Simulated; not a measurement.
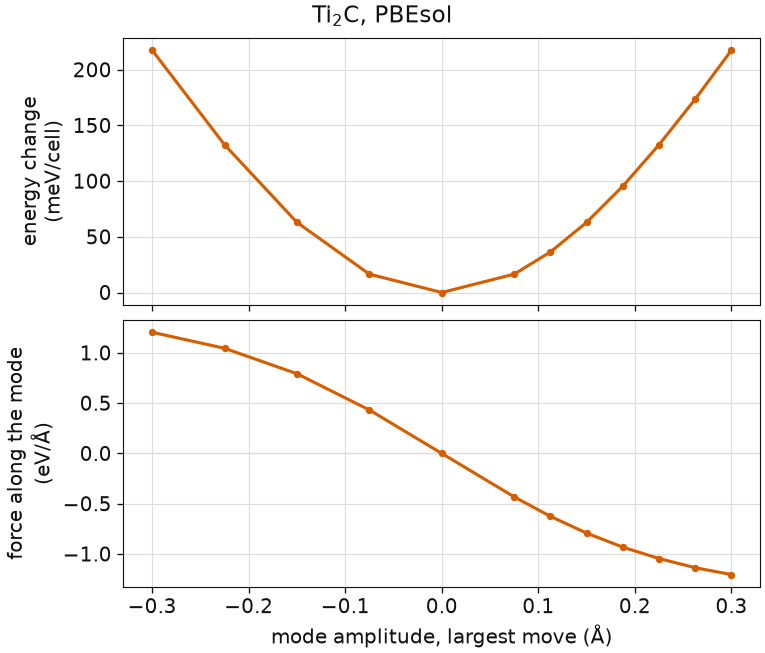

The figure shows the energy change and force along the mode against mode amplitude for Ti₂C, space group R-3m (No. 166).

Cell as given: a = 3.053 Å, b = 3.053 Å, c = 9.707 Å, α = 80.95°, β = 80.95°, γ = 60.00°; 6 atoms.

Calculation: a normal mode of the cell frozen into a crystal at growing amplitude, by plane-wave density functional theory with PAW datasets, free energies less that of the undisturbed cell; scalar-relativistic. Level: PBEsol, no spin polarisation.

wave cutoff 420 eV; k mesh 18×18×18; occupations Gaussian; smearing width 0.15 eV; k shift (0, 0, 0) (mesh steps); start relaxed.

The points at mode amplitude −0.225, −0.075, 0.15 and 0.3 follow from computed ones by symmetry.

Give the values behind the plot as a table.

```json
{"mode amplitude, largest move (Å)": "-0.3000", "energy change (meV/cell)": "217.6", "force along the mode (eV/Å)": "1.21"}
{"mode amplitude, largest move (Å)": "-0.2250", "energy change (meV/cell)": "132.7", "force along the mode (eV/Å)": "1.05"}
{"mode amplitude, largest move (Å)": "-0.1500", "energy change (meV/cell)": "63.0", "force along the mode (eV/Å)": "0.79"}
{"mode amplitude, largest move (Å)": "-0.0750", "energy change (meV/cell)": "16.5", "force along the mode (eV/Å)": "0.43"}
{"mode amplitude, largest move (Å)": "0.0000", "energy change (meV/cell)": "0.0", "force along the mode (eV/Å)": "0.00"}
{"mode amplitude, largest move (Å)": "0.0750", "energy change (meV/cell)": "16.5", "force along the mode (eV/Å)": "-0.43"}
{"mode amplitude, largest move (Å)": "0.1125", "energy change (meV/cell)": "36.4", "force along the mode (eV/Å)": "-0.63"}
{"mode amplitude, largest move (Å)": "0.1500", "energy change (meV/cell)": "63.0", "force along the mode (eV/Å)": "-0.79"}
{"mode amplitude, largest move (Å)": "0.1875", "energy change (meV/cell)": "95.5", "force along the mode (eV/Å)": "-0.93"}
{"mode amplitude, largest move (Å)": "0.2250", "energy change (meV/cell)": "132.7", "force along the mode (eV/Å)": "-1.05"}
{"mode amplitude, largest move (Å)": "0.2625", "energy change (meV/cell)": "173.7", "force along the mode (eV/Å)": "-1.14"}
{"mode amplitude, largest move (Å)": "0.3000", "energy change (meV/cell)": "217.6", "force along the mode (eV/Å)": "-1.21"}
```

Timing: 8 of the runs behind this (PBEsol single point; inputs of 6 atoms) needed 40 s to 1.8 min of wall time each (median 85 s), on 2 threads of Arm Neoverse V2 or Intel Xeon at 2.7 GHz. Launch command: `dft run input.yaml --threads 2 --pin off --max-ram 5120MiB --backend cpu --events-out ev --progress --plain --runs-dir out`. The hosts were shared with other jobs. The program was a development build.
